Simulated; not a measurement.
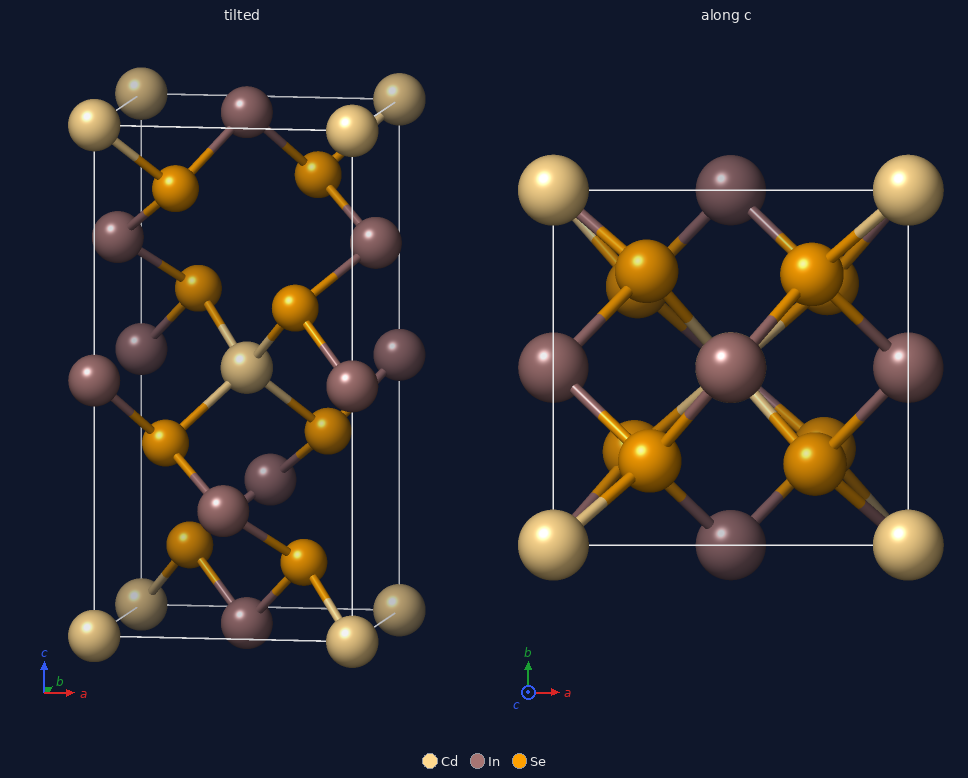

Structure drawing (ball-and-stick), viewed slightly off an axis and along the c axis. The frame is the conventional unit cell; atoms at its boundary are shown with their periodic copies.

CdIn$_{2}$Se$_{4}$, space group I-4 (No. 82), a = 5.941 Å, b = 5.941 Å, c = 11.659 Å, α = 90.00°, β = 90.00°, γ = 90.00°. Its origin is a structure listed in the Materials Project. Earlier steps of the study may have refined or changed the cell and positions. It went into a calculation with the program.

This one geometry was computed with an electronic-structure code (DFT, plane waves, PAW) at six levels of theory: PBE, PBE with spin-orbit coupling, LDA, PBE0, r2SCAN and HSE06. It was relaxed beforehand with r2SCAN.

Question: Which level gives the highest pressure at this volume, and what does that say about its equilibrium volume?

Answer: Highest: PBE (1.7 GPa) and PBE with spin-orbit coupling (1.7 GPa), which points to the largest equilibrium volume. Lowest, with the smallest volume: LDA (-2.5 GPa). Levels within 0.5 GPa of each other can't be told apart.

Question: How does the band gap change with the level of theory?

Answer: LDA: a gap of 0.81 eV, direct; PBE with spin-orbit coupling: a gap of 0.91 eV, direct; PBE: a gap of 1.03 eV, direct; r2SCAN: a gap of 1.46 eV, direct; HSE06: a gap of 1.87 eV, direct; PBE0: a gap of 2.48 eV, direct.

Question: Collect the results in a table.

Answer:
| level | cutoff (eV) | k-mesh of the run's cell | gap (eV) | pressure (GPa) |
| --- | --- | --- | --- | --- |
| PBE | 420 | 6×6×6 | 1.03 | 1.7 |
| PBE with spin-orbit coupling | 420 | 6×6×6 | 0.91 | 1.7 |
| LDA | 420 | 6×6×6 | 0.81 | -2.5 |
| PBE0 | 420 | 4×4×4 | 2.48 | -0.1 |
| r2SCAN | 500 | 6×6×6 | 1.46 | 0.0 |
| HSE06 | 420 | 4×4×4 | 1.87 | 0.0 |

Gaps are taken on the k-mesh or band path of each run.

Timing: 6 timed runs behind this (inputs of 7 atoms) took 27 s to 3.7 min of wall time each (median 39 s), on 2 threads of AMD EPYC 7R13 (Zen 3), plus one NVIDIA H100 GPU for 3 of the runs. For example: LDA single point, 27 s on 2 threads; r2SCAN single point, 35 s on 2 threads; PBE band structure, 42 s on 2 threads; PBE0 single point, 2.5 min on one NVIDIA H100 GPU, with 2 threads; HSE06 single point, 3.7 min on one NVIDIA H100 GPU, with 2 threads. This isn't a like-for-like benchmark. The hosts were shared, so the times are rough. The program was a development build.
